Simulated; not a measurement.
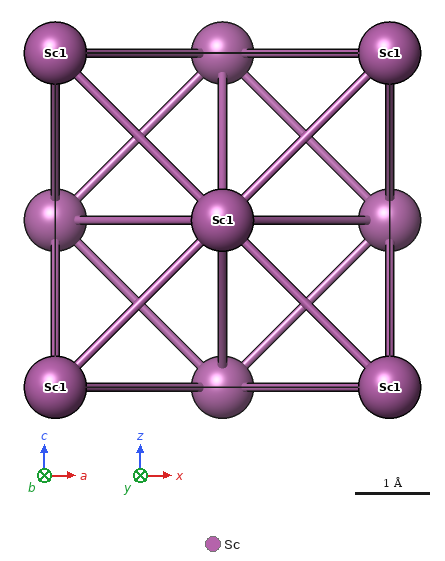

Crystalline Sc (Fm-3m): the cell is strained equally along x and y and separately along z, with the atoms kept at their fractional coordinates. x, y and z are the Cartesian axes of the input. The picture shows the reference cell. Style: ball-and-stick. Shown: the conventional cell (4 times the calculation's cell), along the b axis. Lengths and directions refer to the drawn axes.

These are results of an electronic-structure code, DFT r2SCAN, scalar-relativistic, plane waves, PAW, not measurements. (plane-wave cutoff 500 eV; k-point mesh 18 × 18 × 18; occupations gaussian; smearing width 0.15 eV; no spin polarisation). Energies (free energies at the smearing named) are counted from the cell as listed in its source, which wasn't relaxed.

```
Sc
1.0
     0.00000    2.27050    2.27050
     2.27050    0.00000    2.27050
     2.27050    2.27050    0.00000
Sc
1
Direct
  0.00000 0.00000 0.00000
```

### Predict the energy profile on a grid with rows −0.080, −0.040, 0.000, 0.040, 0.080 and columns −0.080, −0.040, 0.000, 0.040, 0.080 (strain along x and y; strain along z).

Rows: strain along x and y; columns: strain along z; values in meV/atom.

```csv
,−0.080,−0.040,0.000,0.040,0.080
−0.080,437,320,226,155,105
−0.040,221,139,79,37,13
0.000,83,32,0,−16,−15
0.040,11,−12,−19,−12,10
0.080,−8,−5,12,40,81
```

In pairs of (strain along x and y; strain along z): the lowest computed point lies at (0.040, 0.000) (−19 meV/atom), the highest at (−0.080, −0.080) (437 meV/atom). The valley is tilted: raising the in-plane strain is made harder by raising the strain along z. Over the ranges scanned the energy rises more along the first axis, the in-plane strain. The pressure runs from −6.7 GPa at (0.080, 0.080) to 26.2 GPa at (−0.080, −0.080).

As a map, interpolated between the computed points (dots):

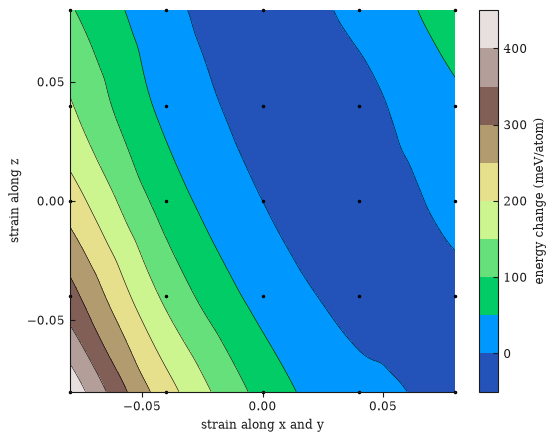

Cost: 25 of the runs behind this (r2SCAN single point) took 4.8 to 20 s of wall time each (median 12 s), on one thread of Arm Neoverse V1. Launch command: `dft run input.yaml --threads 1 --pin off --max-ram 2560MiB --backend cpu --events-out ev --progress --plain --runs-dir out`. The hosts were shared, and the program was a development build.
